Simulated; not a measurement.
**Energy of SrO along a strain of the cell**

System: SrO (2 atoms in the cell).
Method: DFT r2SCAN, scalar-relativistic, plane waves, PAW, no spin polarisation.

The 6 runs differ only in the geometry, by a strain of the cell at fixed fractional positions. Against run 4, the strain is εxx = −0.01 η, εxz = η and εzz = −0.01 η. The structure derives from an entry of the Crystallography Open Database.

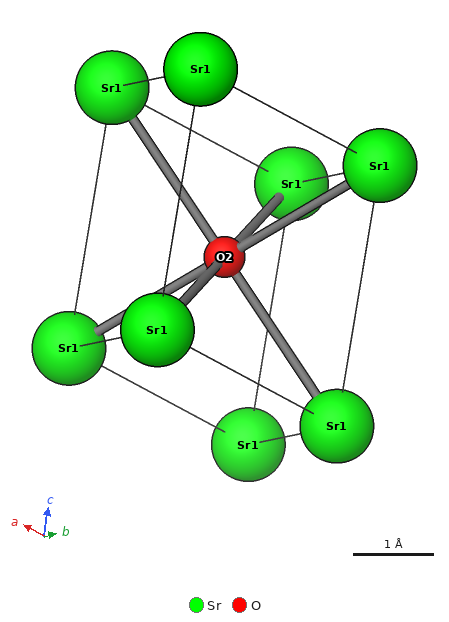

Figure 1. The structure of run 4 (ball-and-stick view of the reduced cell, seen at an oblique angle; atoms are numbered from 1 in the order of the input). An atom can appear more than once, as a periodic image.

**Input of run 4**
```yaml
crystal:
  lattice:
    - [0.0321225, 2.5698, 2.5698]
    - [2.6019225, 0.0, 2.6019225]
    - [2.5698, 2.5698, 0.0321225]
  atoms:
    - { symbol: Sr, position: [0.0, 0.0, 0.0] }
    - { symbol: O, position: [0.5, 0.5, 0.5] }
basis:
  ecutwfc: 500
kpoints:
  mp_grid: { grid: [8, 8, 8] }
hamiltonian:
  xc: r2scan
scf:
  occupations: { method: gaussian, width: 0.05 }
output:
  forces: true
  stress: true
  eigenvalues: true
```

Command:
```bash
dft run input.yaml --threads 1 --pin off --max-ram 2560MiB --backend cpu --events-out ev --progress --plain --runs-dir out
```

Lattice vectors (Å) and fractional positions of run 4:
```
   0.032122    2.569800    2.569800
   2.601923    0.000000    2.601923
   2.569800    2.569800    0.032122
Sr  0.000000  0.000000  0.000000
O   0.500000  0.500000  0.500000
```

Run 3 differs from it as follows:
```diff
-    - [0.0321225, 2.5698, 2.5698]
-    - [2.6019225, 0.0, 2.6019225]
-    - [2.5698, 2.5698, 0.0321225]
+    - [0.0192735, 2.5698, 2.5698]
+    - [2.5890735, 0.0, 2.5890735]
+    - [2.5698, 2.5698, 0.0192735]
```

**Results, with one run withheld**

| run | strain parameter η (%) | free energy per atom, from the lowest run given (meV) | pressure (GPa) | gap on the mesh (eV) |
| --- | --- | --- | --- | --- |
| 1 | −3.2505 | 3.55 | 1.11 | 3.74 |
| 2 | −2.2504 | 0.00 | 1.13 | 3.77 |
| 3 | −0.5001 | ? | ? | ? |
| 4 | 0.0000 | 0.66 | 1.13 | 3.76 |
| 5 | 0.2500 | 1.48 | 1.12 | 3.76 |
| 6 | 0.5001 | 2.44 | 1.12 | 3.75 |

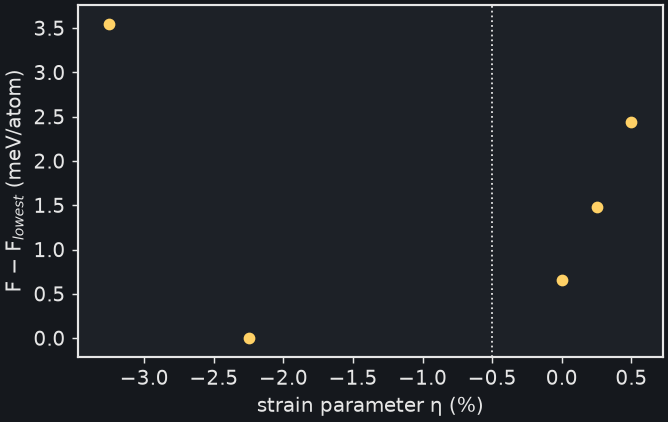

Figure 2. Free energy per atom of the runs given; the dotted line marks run 3.

Estimate the energy of run 3 from the others.

A cubic polynomial in the coordinate, fitted to the 5 runs given, misses them by under 0.01 meV per atom. With x = η + 0.9502, it reads F = −1.0818 + 0.70755 x + 1.1855 x² + 0.0011119 x³ (meV per atom). At run 3 it gives −0.52 meV per atom, and the run itself gives −0.52. The fit has its minimum at η = −1.2487 %. The gap on the mesh lies between 3.74 eV (run 1) and 3.78 eV (run 3); run 3 has 3.78 eV. These are gaps of this functional on this mesh, which can miss the band edges; they aren't the measured gap.

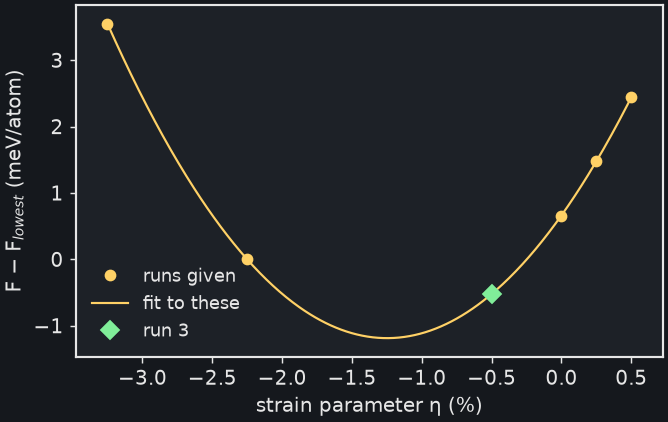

Figure 3. The fit and the withheld run.

**Output, shortened to warnings, some set-up lines, iterations and results (run 3)**
```
Basis set: ecut = 500 eV, 881 PW (Γ), exchange–correlation on 108×108×108 points (64 copies of the dense FFT grid, shifted against one another)
Symmetry: 8 space group operations
k-points: 95 of 512
Initial density: superposition of atomic densities (neutral atoms: chi_scale 0, normalization atom), corrected by the library's trained network
[...]
SCF iter   1: F=—  HF=-4126.970818 eV  |F-HF|=—  |Δ(HF+E_count)|=         —  Δρ=8.45e-3  dr2=3.25e-2  dr2_τ=5.74e-2  ethr=1.77e-3  ⟨swp⟩=8.4  Hψ=9154  notcnv=0
SCF iter   2: F=—  HF=-4127.055705 eV  |F-HF|=—  |Δ(HF+E_count)|=   8.49e-2  Δρ=8.71e-3  dr2=1.49e-2  dr2_τ=3.64e-3  ethr=2.03e-4  ⟨swp⟩=2.7  Hψ=3028  notcnv=0
SCF iter   3: F=—  HF=-4127.052627 eV  |F-HF|=—  |Δ(HF+E_count)|=   3.08e-3  Δρ=2.40e-3  dr2=9.78e-4  dr2_τ=1.15e-4  ethr=9.28e-5  ⟨swp⟩=2.0  Hψ=1770  notcnv=0
SCF iter   4: F=—  HF=-4127.052589 eV  |F-HF|=—  |Δ(HF+E_count)|=   3.76e-5  Δρ=4.87e-4  dr2=6.42e-5  dr2_τ=8.44e-6  ethr=6.11e-6  ⟨swp⟩=2.7  Hψ=1755  notcnv=0
SCF iter   5: F=—  HF=-4127.052588 eV  |F-HF|=—  |Δ(HF+E_count)|=   1.38e-6  Δρ=9.94e-5  dr2=2.86e-6  dr2_τ=2.32e-7  ethr=4.01e-7  ⟨swp⟩=2.1  Hψ=1423  notcnv=0
SCF iter   6: F=—  HF=-4127.052588 eV  |F-HF|=—  |Δ(HF+E_count)|=   2.11e-9  Δρ=3.04e-5  dr2=3.26e-7  dr2_τ=3.31e-8  ethr=1.79e-8  ⟨swp⟩=2.2  Hψ=1876  notcnv=0
SCF iter   7: F=-4127.052588 eV  HF=-4127.052588 eV  |F-HF|=3.09e-8  |Δ(HF+E_count)|=   1.05e-8  Δρ=1.06e-5  dr2=4.01e-8  dr2_τ=1.18e-9  ethr=6.25e-10  ⟨swp⟩=6.0  Hψ=5633  …
SCF 1 converged in 7 iterations: F = -4127.052588 eV  dr2 = 4.01e-8
SCF converged after 7 iterations
Free energy (F): -4127.052588 eV
Harris-Foulkes:  -4127.052588 eV  (|F-HF|=3.09e-8)
Internal energy: -4127.052588 eV  (E = F + TS)
E sigma→0 (E₀):  -4127.052588 eV
Fermi energy:    9.528614 eV
--- Per-component energies (eV) ---
  E_band       = -69.180078
  E_kinetic    = 424.684616
  E_local      = -864.047277  (includes V_loc(G=0)·N_el)
  E_nonlocal   = 248.937536
  E_hartree    = 234.799789
  E_xc         = -239.306744
  E_vxc        = -286.810623  (∫ρ·V_xc dr)
  E_paw        = -2875.237574  (= ΣΔE_a)
  E_vpaw       = -78.004762  (= ΣTr[D̂ρ^β])
  E_aug_tail   = 0.001022  (compensation charges beyond the density's cutoff)
  E_vtau       = 16.463429  (kinetic-family band-sum trace: ∫τ·v_τ [+ j·A + Jᵃ·Aᵃ] dr)
  E_ewald      = -1056.705979
  E_core_change = -0.177977  (= ΣΔE_core)
  E_smearing   = -0.000000  (= −TS)
  E_closure    = -0.000000  (closes the sum)
  Σ components = -4127.052588   (vs F -4127.052588, Δ=0.00e0)
--- Forces (eV/Å), atoms counted from 1 ---
  atom   1  Sr     0.00000000    -0.00000000     0.00000000
  atom   2  O     -0.00000000     0.00000000     0.00000000
  max |Σ_I F_I| component: 3.16e-30 eV/Å
--- Stress (GPa, compression-positive) ---
        1.134991      -0.000000      -0.828883
       -0.000000       1.119907       0.000000
       -0.828883       0.000000       1.134991
  P = ⅓ Tr σ = 1.1300 GPa (11.300 kbar)
```

Run times: 6 timed runs behind this (r2SCAN single point; inputs of 2 atoms) took 3.7 to 6.2 s of wall time each (median 5.6 s), on one thread of virtual AMD Turin (Zen 5). The hosts were shared, so the times are rough. The program was a development build.
